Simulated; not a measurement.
Run report: Ge, geometry relaxation (part 1 of 2)

System: Ge (P4₃2₁2, 12 atoms in the cell).
Method: DFT r2SCAN, scalar-relativistic, plane waves, PAW, no spin polarisation.

The structure derives from an entry of the Crystallography Open Database. It belongs to a series of runs on one base structure; here: volume × 0.94, shape and atoms relaxed. Figures and captions count atoms from 1; the log counts them from 0 in places.

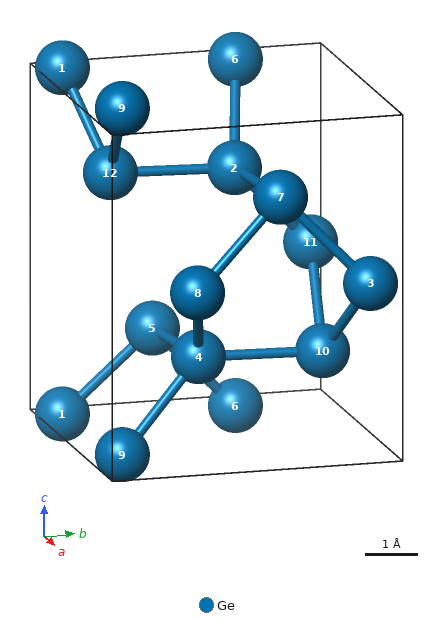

Figure 1. The input geometry (ball-and-stick view of the cell of the calculation, seen slightly off an axis; atoms are numbered from 1 in the order of the input). An atom can appear more than once, as a periodic image. Near neighbours in the periodic cell (some may lie outside the picture): Ge has 4 Ge at 2.44 to 2.47 Å.

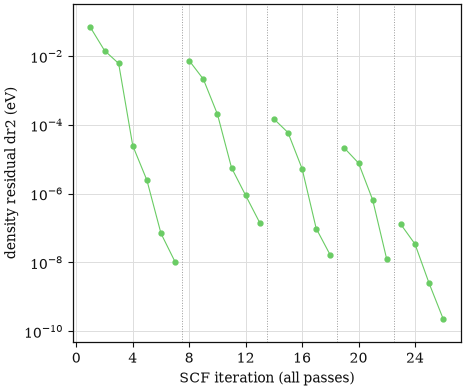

Figure 2. Convergence of the self-consistent field: density residual dr2 against the SCF iteration. The dotted lines part the SCF passes of the relaxation: geometry steps, rejected trials and re-solves on a re-selected basis. The 5 passes take 4 to 7 iterations each, 26 in all.

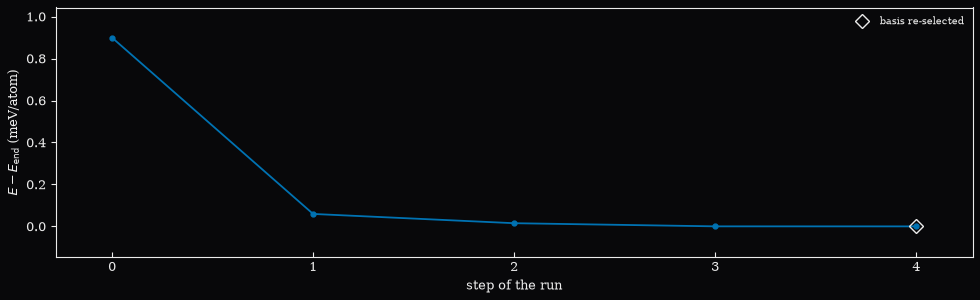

Figure 3. Progress of the relaxation, step by step (the first geometry is step 0 here and step 1 in the log).

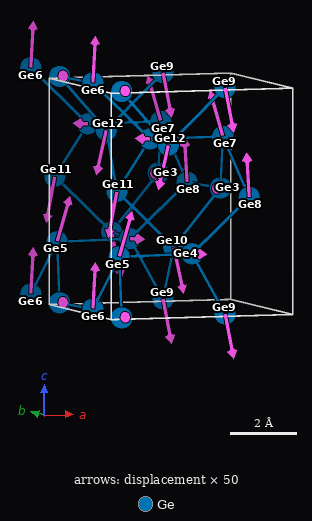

Figure 4. The starting structure with the displacements (without the part carried along by the change of the cell) as pink arrows, magnified 50 times (ball-and-stick view of the cell of the calculation, repeated 1 × 2 × 1, seen at an oblique angle). Over 3 geometry steps the energy falls by 0.9 meV per atom. The largest force component goes from 0.086 to 0.0026 eV/Å. The pressure goes from 4.85 to 4.37 GPa. The largest moves relative to the cell, 0.030 Å, are those of 8 atoms (Ge5, Ge6, Ge7, Ge8 and others). The drawn cell changes at constant volume: a = b 5.839 → 5.855 Å (+0.3 %), c 6.916 → 6.880 Å (−0.5 %). Among the contacts that change: Ge1–Ge12 2.448 → 2.457 Å, Ge1–Ge6 2.439 → 2.446 Å, Ge10–Ge11 2.466 → 2.471 Å. The space group stays P4_32_12 (No. 96). A last SCF at the same geometry on a re-selected plane-wave basis shifts the energy by next to nothing (0.0 meV per atom). (Atoms are counted from 1 in the order of the input.)

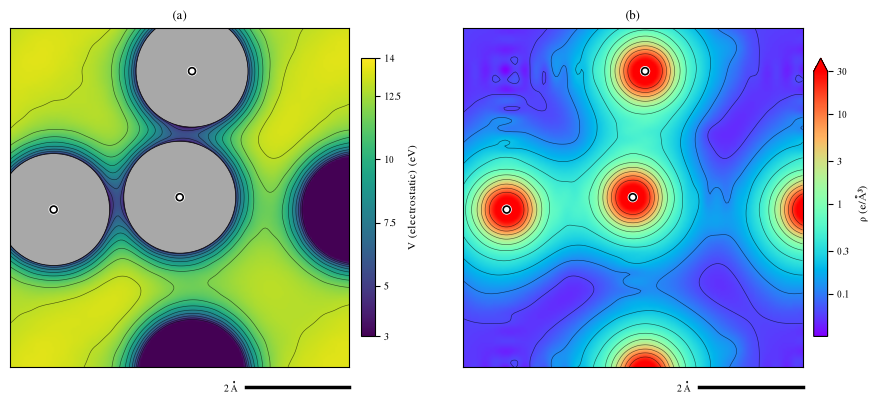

Figure 5. (a) electrostatic potential (local pseudopotential plus Hartree) felt by an electron; (b) valence charge density (pseudo) on the (001) plane of the conventional cell. Circles mark the nuclei in the plane (Ge). Grey discs, where drawn, cover atomic cores. Ge–Ge (2.45 Å): ρ at the midpoint is about 0.5 e/Å³. Away from the nuclei the density in this plane falls to 0.03 e/Å³ at its lowest. Outside the cores the potential energy rises away from the atoms and is highest about 2.1 Å from the nearest atoms; outside the discs it spans about 10 eV, and its zero is arbitrary. The fields are those of the smooth PAW valence density.

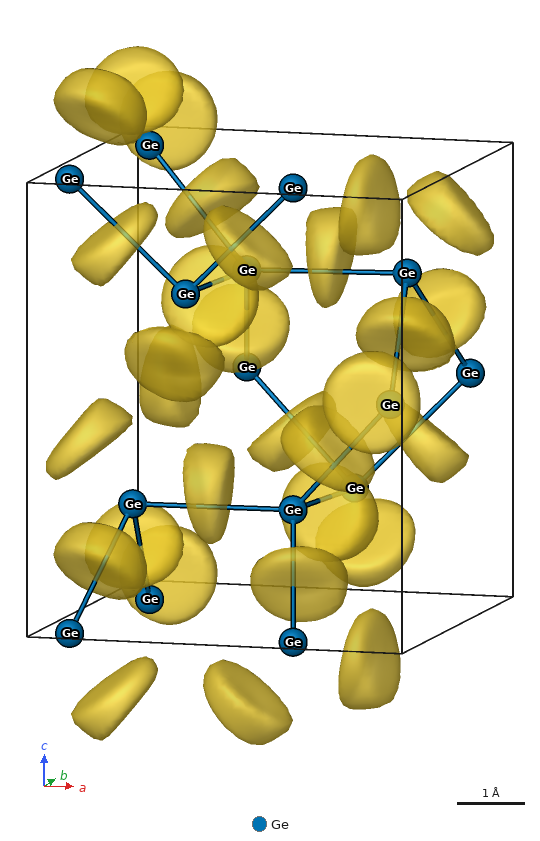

Figure 6. Isosurface of the ELF at 0.6 (yellow), seen slightly off an axis. Core shells and regions of very low density are left out. Sticks mark near contacts. The outline is the cell set on symmetry axes.

The input and output of the run follow.

## The input
```yaml
crystal:
  lattice:
    - [5.8389918182, 0.0, 0.0]
    - [0.0, 5.8389918182, 0.0]
    - [0.0, 0.0, 6.9164973589]
  atoms:
    - { symbol: Ge, position: [0.086273356, 0.086273356, 0.0] }
    - { symbol: Ge, position: [0.413726644, 0.586273356, 0.75] }
    - { symbol: Ge, position: [0.913726644, 0.913726644, 0.5] }
    - { symbol: Ge, position: [0.586273356, 0.413726644, 0.25] }
    - { symbol: Ge, position: [0.1705667169, 0.372539032, 0.2485868513] }
    - { symbol: Ge, position: [0.127460968, 0.6705667169, -0.0014131487] }
    - { symbol: Ge, position: [0.8294332831, 0.627460968, 0.7485868513] }
    - { symbol: Ge, position: [0.872539032, 0.3294332831, 0.4985868513] }
    - { symbol: Ge, position: [0.6705667169, 0.127460968, 0.0014131487] }
    - { symbol: Ge, position: [0.627460968, 0.8294332831, 0.2514131487] }
    - { symbol: Ge, position: [0.3294332831, 0.872539032, 0.5014131487] }
    - { symbol: Ge, position: [0.372539032, 0.1705667169, 0.7514131487] }
basis:
  ecutwfc: 500
kpoints:
  mp_grid: { grid: [6, 6, 4] }
hamiltonian:
  xc: r2scan
scf:
  occupations: { method: gaussian, width: 0.02 }
output:
  forces: true
  stress: true
  eigenvalues: true
  write_density: true
  write_potential: true
  elf: true
  volumetric_format: npy
relax:
  adjacent_minimum: "off"
  f_tol: 0.01
  max_steps: 30
  cell: { stress_tol: 0.1, fix: [volume] }
```

Launch command:
```bash
dft run input.yaml --threads 4 --pin off --max-ram 10240MiB --backend cpu --events-out ev --progress --plain --runs-dir out
```

## What the program printed
```
Engine: dft, x86_64-unknown-linux-gnu
Pseudopotentials: kind: paw
Pseudopotential: Ge, paw, valence charge 14, recommended cutoff 500 eV (meta_gga), Ge.paw
Functional definition: r2SCAN
  parameter k0 = 0.174
  parameter k1 = 0.065
  parameter a1 = 4.9479
  exchange = r2scan_x(k0 = k0, k1 = k1, a1 = a1)
  correlation = r2scan_c
Crystal: 12 atoms, lattice volume = 235.810 Å³
Basis set: ecut = 500 eV, 6013 PW (Γ), exchange–correlation on 180×180×216 points (64 copies of the dense FFT grid, shifted against one another)
Bands: 101, of which v1, the nominal top of the filled ones, is band 84 counted from 1 (83 counted from 0)
Symmetry: 8 space group operations
Space group: P43212 (ITA 96), of the structure as read, at distance tolerance 6.2e-5 Å
k-points: 30 of 144 (time reversal used)
Non-local potential: Ge, projectors of the file, l = 0: 2, l = 1: 2, l = 2: 3, l = 3: 1
PAW form: soft (Blöchl's): semilocal exchange-correlation on the pseudo side does not see the compensation charge
PAW frozen core: Ge, regenerated for the run's functional (the file was generated under x = pbe(κ = 0.804, μ = 0.2195149727645171), c = pbe(β = 0.06672455060314922))
PAW one-centre angular grid: Ge, 590 points (default); XC on 160 Gauss nodes
Initial density: superposition of atomic densities (neutral atoms: chi_scale 0, normalization atom), corrected by the library's trained network
Initial wavefunctions: pseudopotential atomic-orbital guess
Functional: x = r2scan, c = r2scan; τ floored in thin density (d = 2e-4 eV/Å³)
SCF iter   1: F=—  HF=-51632.424583 eV  |F-HF|=—  |Δ(HF+E_count)|=         —  Δρ=8.01e-3  dr2=6.89e-2  dr2_τ=2.86e-2  ethr=1.77e-3  ⟨swp⟩=6.0  Hψ=10741  notcnv=0  defer=30
preconditioner: auto → Resta (q_TF=auto, 2.578 Å⁻¹)  ε∞=2.8  [insulator: Δε(μ)=0.929 eV  Ē_g=23.520 eV  σ=0.020 eV  W_gap=1.00  n_scr=80 (ndim 8)  ℏωp=31.3 eV  f_vac=0.000  D(μ)=0.00/eV (n_scr^D=0)  ε∞_Penn≈2.8]
SCF iter   2: F=—  HF=-51632.537717 eV  |F-HF|=—  |Δ(HF+E_count)|=   1.13e-1  Δρ=3.03e-3  dr2=1.46e-2  dr2_τ=2.05e-4  ethr=4.10e-5  ⟨swp⟩=2.0  Hψ=6211  notcnv=0  defer=330
SCF iter   3: F=—  HF=-51632.540942 eV  |F-HF|=—  |Δ(HF+E_count)|=   3.22e-3  Δρ=1.95e-3  dr2=6.16e-3  dr2_τ=5.44e-5  ethr=8.69e-6  ⟨swp⟩=2.1  Hψ=4904  notcnv=0  defer=330
SCF iter   4: F=—  HF=-51632.542696 eV  |F-HF|=—  |Δ(HF+E_count)|=   1.75e-3  Δρ=1.51e-4  dr2=2.50e-5  dr2_τ=5.33e-7  ethr=3.67e-6  ⟨swp⟩=2.0  Hψ=3600  notcnv=0  defer=330
SCF iter   5: F=—  HF=-51632.542716 eV  |F-HF|=—  |Δ(HF+E_count)|=   2.00e-5  Δρ=3.53e-5  dr2=2.49e-6  dr2_τ=5.61e-8  ethr=1.49e-8  ⟨swp⟩=2.0  Hψ=5220  notcnv=0  defer=330
SCF iter   6: F=—  HF=-51632.542718 eV  |F-HF|=—  |Δ(HF+E_count)|=   1.83e-6  Δρ=6.23e-6  dr2=7.01e-8  dr2_τ=1.18e-9  ethr=5.95e-11  ⟨swp⟩=11.0  Hψ=22555  notcnv=0
SCF iter   7: F=-51632.542718 eV  HF=-51632.542718 eV  |F-HF|=1.74e-8  |Δ(HF+E_count)|=   5.32e-9  Δρ=2.21e-6  dr2=1.04e-8  dr2_τ=1.21e-10  ethr=4.17e-11  ⟨swp⟩=7.0  Hψ=16439  notcnv=0
SCF 1 converged in 7 iterations: F = -51632.542718 eV  dr2 = 1.04e-8
  greatest PAW one-centre occupation: 0.998 electrons in one spin orbital (limit 2), on the Ge atom at site 2 (counted from 0), in its partial waves of l = 2
relax step   1: F+E_penalty+E_count = -51632.54271795 eV  Δ(F+E_penalty+E_count) = +0.000e0 eV  max|allowed force component| = 8.627e-2 eV/Å  Δτ_max = 0.0000 Å  P = +4.846 GPa  Ω = 235.810 Å³  fix = [volume]  reactions: volume +4.846 GPa  (7 SCF iters, dr2 threshold 1.00e-7 eV, accepted)
Initial density: handed on by an earlier stage of this run
Initial wavefunctions: those handed on with the density
iter 1 solved again at ethr=4.46e-6 eV; its pass at ethr=3.10e-3 eV (dr2=7.50e-3 eV) is discarded
SCF iter   1: F=—  HF=-51632.510466 eV  |F-HF|=—  |Δ(HF+E_count)|=         —  Δρ=2.49e-3  dr2=7.44e-3  dr2_τ=3.04e-2  ethr=4.46e-6  ⟨swp⟩=2.8  Hψ=13094  notcnv=0
preconditioner: auto → Resta (q_TF=auto, 2.578 Å⁻¹)  ε∞=2.8  [insulator: Δε(μ)=0.947 eV  Ē_g=23.339 eV  σ=0.020 eV  W_gap=1.00  n_scr=80 (ndim 8)  ℏωp=31.3 eV  f_vac=0.000  D(μ)=0.00/eV (n_scr^D=0)  ε∞_Penn≈2.8]
SCF iter   2: F=—  HF=-51632.552159 eV  |F-HF|=—  |Δ(HF+E_count)|=   4.17e-2  Δρ=1.54e-3  dr2=2.16e-3  dr2_τ=2.31e-5  ethr=4.43e-6  ⟨swp⟩=3.2  Hψ=5776  notcnv=0
SCF iter   3: F=—  HF=-51632.552735 eV  |F-HF|=—  |Δ(HF+E_count)|=   5.76e-4  Δρ=3.97e-4  dr2=2.06e-4  dr2_τ=1.55e-6  ethr=1.29e-6  ⟨swp⟩=1.0  Hψ=3030  notcnv=0
SCF iter   4: F=—  HF=-51632.552799 eV  |F-HF|=—  |Δ(HF+E_count)|=   6.37e-5  Δρ=5.18e-5  dr2=5.68e-6  dr2_τ=9.42e-8  ethr=1.23e-7  ⟨swp⟩=2.0  Hψ=3640  notcnv=0
SCF iter   5: F=—  HF=-51632.552800 eV  |F-HF|=—  |Δ(HF+E_count)|=   1.17e-6  Δρ=2.00e-5  dr2=8.94e-7  dr2_τ=1.12e-8  ethr=3.38e-9  ⟨swp⟩=2.0  Hψ=5550  notcnv=0
SCF iter   6: F=-51632.552800 eV  HF=-51632.552800 eV  |F-HF|=6.19e-9  |Δ(HF+E_count)|=   6.57e-7  Δρ=7.38e-6  dr2=1.43e-7  dr2_τ=9.26e-10  ethr=2.77e-10  ⟨swp⟩=9.4  Hψ=23427  notcnv=0
SCF 2 converged in 6 iterations: F = -51632.552800 eV  dr2 = 1.43e-7
relax step   2: F+E_penalty+E_count = -51632.55279958 eV  Δ(F+E_penalty+E_count) = -1.008e-2 eV  max|allowed force component| = 2.301e-2 eV/Å  Δτ_max = 0.0315 Å  P = +4.346 GPa  Ω = 235.810 Å³  energy of the carried Pulay correction = -1.400e-17 eV  fix = [volume]  reactions: volume +4.346 GPa  (6 SCF iters, dr2 threshold 4.65e-7 eV, accepted)
iter 1 solved again at ethr=9.24e-8 eV; its pass at ethr=3.10e-3 eV (dr2=1.55e-4 eV) is discarded
SCF iter   1: F=—  HF=-51632.551951 eV  |F-HF|=—  |Δ(HF+E_count)|=         —  Δρ=3.98e-4  dr2=1.50e-4  dr2_τ=8.36e-4  ethr=9.24e-8  ⟨swp⟩=2.8  Hψ=12472  notcnv=0  defer=1
preconditioner: auto → Resta (q_TF=auto, 2.578 Å⁻¹)  ε∞=2.8  [insulator: Δε(μ)=0.954 eV  Ē_g=23.341 eV  σ=0.020 eV  W_gap=1.00  n_scr=80 (ndim 8)  ℏωp=31.3 eV  f_vac=0.000  D(μ)=0.00/eV (n_scr^D=0)  ε∞_Penn≈2.8]
SCF iter   2: F=—  HF=-51632.553301 eV  |F-HF|=—  |Δ(HF+E_count)|=   1.35e-3  Δρ=2.48e-4  dr2=6.01e-5  dr2_τ=4.73e-7  ethr=8.93e-8  ⟨swp⟩=3.0  Hψ=6151  notcnv=0
SCF iter   3: F=—  HF=-51632.553327 eV  |F-HF|=—  |Δ(HF+E_count)|=   2.58e-5  Δρ=6.78e-5  dr2=5.34e-6  dr2_τ=4.37e-8  ethr=3.58e-8  ⟨swp⟩=2.0  Hψ=3487  notcnv=0
SCF iter   4: F=—  HF=-51632.553330 eV  |F-HF|=—  |Δ(HF+E_count)|=   2.40e-6  Δρ=7.00e-6  dr2=9.72e-8  dr2_τ=2.63e-9  ethr=3.18e-9  ⟨swp⟩=2.0  Hψ=3750  notcnv=0
SCF iter   5: F=-51632.553330 eV  HF=-51632.553330 eV  |F-HF|=1.28e-8  |Δ(HF+E_count)|=   7.55e-8  Δρ=2.70e-6  dr2=1.63e-8  dr2_τ=1.98e-10  ethr=5.12e-11  ⟨swp⟩=8.8  Hψ=17894  notcnv=0
SCF 3 converged in 5 iterations: F = -51632.553330 eV  dr2 = 1.63e-8
  greatest PAW one-centre occupation: 0.998 electrons in one spin orbital (limit 2), on the Ge atom at site 0 (counted from 0), in its partial waves of l = 2
relax step   3: F+E_penalty+E_count = -51632.55332967 eV  Δ(F+E_penalty+E_count) = -5.301e-4 eV  max|allowed force component| = 9.267e-3 eV/Å  Δτ_max = 0.0064 Å  P = +4.349 GPa  Ω = 235.810 Å³  energy of the carried Pulay correction = -4.201e-17 eV  fix = [volume]  reactions: volume +4.349 GPa  (5 SCF iters, dr2 threshold 8.60e-8 eV, accepted)
iter 1 solved again at ethr=1.26e-8 eV; its pass at ethr=3.10e-3 eV (dr2=2.11e-5 eV) is discarded
SCF iter   1: F=—  HF=-51632.553332 eV  |F-HF|=—  |Δ(HF+E_count)|=         —  Δρ=1.48e-4  dr2=2.12e-5  dr2_τ=1.16e-4  ethr=1.26e-8  ⟨swp⟩=2.9  Hψ=11671  notcnv=0
preconditioner: auto → Resta (q_TF=auto, 2.578 Å⁻¹)  ε∞=2.8  [insulator: Δε(μ)=0.952 eV  Ē_g=23.342 eV  σ=0.020 eV  W_gap=1.00  n_scr=80 (ndim 8)  ℏωp=31.3 eV  f_vac=0.000  D(μ)=0.00/eV (n_scr^D=0)  ε∞_Penn≈2.8]
SCF iter   2: F=—  HF=-51632.553507 eV  |F-HF|=—  |Δ(HF+E_count)|=   1.76e-4  Δρ=9.14e-5  dr2=7.79e-6  dr2_τ=6.41e-8  ethr=1.26e-8  ⟨swp⟩=3.0  Hψ=6040  notcnv=0
SCF iter   3: F=—  HF=-51632.553509 eV  |F-HF|=—  |Δ(HF+E_count)|=   1.94e-6  Δρ=2.40e-5  dr2=6.63e-7  dr2_τ=5.34e-9  ethr=4.64e-9  ⟨swp⟩=2.0  Hψ=3391  notcnv=0
SCF iter   4: F=-51632.553510 eV  HF=-51632.553510 eV  |F-HF|=1.46e-10  |Δ(HF+E_count)|=   2.80e-7  Δρ=2.59e-6  dr2=1.23e-8  dr2_τ=2.39e-10  ethr=1.83e-11  ⟨swp⟩=7.8  Hψ=19005  notcnv=0
SCF 4 converged in 4 iterations: F = -51632.553510 eV  dr2 = 1.23e-8
  greatest PAW one-centre occupation: 0.998 electrons in one spin orbital (limit 2), on the Ge atom at site 1 (counted from 0), in its partial waves of l = 2
relax step   4: F+E_penalty+E_count = -51632.55350960 eV  Δ(F+E_penalty+E_count) = -1.799e-4 eV  max|allowed force component| = 2.609e-3 eV/Å  Δτ_max = 0.0017 Å  P = +4.369 GPa  Ω = 235.810 Å³  energy of the carried Pulay correction = +2.801e-17 eV  fix = [volume]  reactions: volume +4.369 GPa  (4 SCF iters, dr2 threshold 3.08e-8 eV, accepted)
Initial wavefunctions: pseudopotential atomic-orbital guess (no wavefunctions were taken with the density)
iter 1 solved again at ethr=1.59e-7 eV; its pass at ethr=3.10e-3 eV (dr2=2.67e-4 eV) is discarded
SCF iter   1: F=—  HF=-51632.553440 eV  |F-HF|=—  |Δ(HF+E_count)|=         —  Δρ=4.99e-5  dr2=1.28e-7  dr2_τ=7.93e-8  ethr=1.59e-7  ⟨swp⟩=3.0  Hψ=17570  notcnv=0
eigensolver tolerance schedule: the retry pair's looser diagonalisation over-reported the residual by 2082.14 of it (diagonalisation noise at 0.12 of the residual, at the tolerance the schedule requests for it); recorded, not acted on — ethr = c·dr2/N_el stays at c = 1.0e-1
preconditioner: auto → Resta (q_TF=auto, 2.578 Å⁻¹)  ε∞=2.8  [insulator: Δε(μ)=0.952 eV  Ē_g=23.341 eV  σ=0.020 eV  W_gap=1.00  n_scr=80 (ndim 8)  ℏωp=31.3 eV  f_vac=0.000  D(μ)=0.00/eV (n_scr^D=0)  ε∞_Penn≈2.8]
SCF iter   2: F=—  HF=-51632.553498 eV  |F-HF|=—  |Δ(HF+E_count)|=   5.82e-5  Δρ=2.52e-5  dr2=3.43e-8  dr2_τ=2.43e-7  ethr=7.62e-11  ⟨swp⟩=2.5  Hψ=5582  notcnv=0
SCF iter   3: F=—  HF=-51632.553512 eV  |F-HF|=—  |Δ(HF+E_count)|=   1.36e-5  Δρ=3.83e-6  dr2=2.48e-9  dr2_τ=5.11e-9  ethr=2.04e-11  ⟨swp⟩=2.0  Hψ=5550  notcnv=0
SCF iter   4: F=-51632.553512 eV  HF=-51632.553512 eV  |F-HF|=2.04e-10  |Δ(HF+E_count)|=   2.93e-7  Δρ=3.98e-7  dr2=2.27e-10  dr2_τ=1.03e-11  ethr=1.00e-12  ⟨swp⟩=6.5  Hψ=14583  notcnv=0
SCF 5 converged in 4 iterations: F = -51632.553512 eV  dr2 = 2.27e-10
```

Time and hardware: a run of the r2SCAN fixed-volume relaxation behind this (12 atoms in its input) took 4.8 min of wall time on 4 threads of Intel Xeon at 2.5 GHz (Skylake/Cascade Lake), with a peak memory of 1.6 GiB. The host was shared, and the program was a development build.
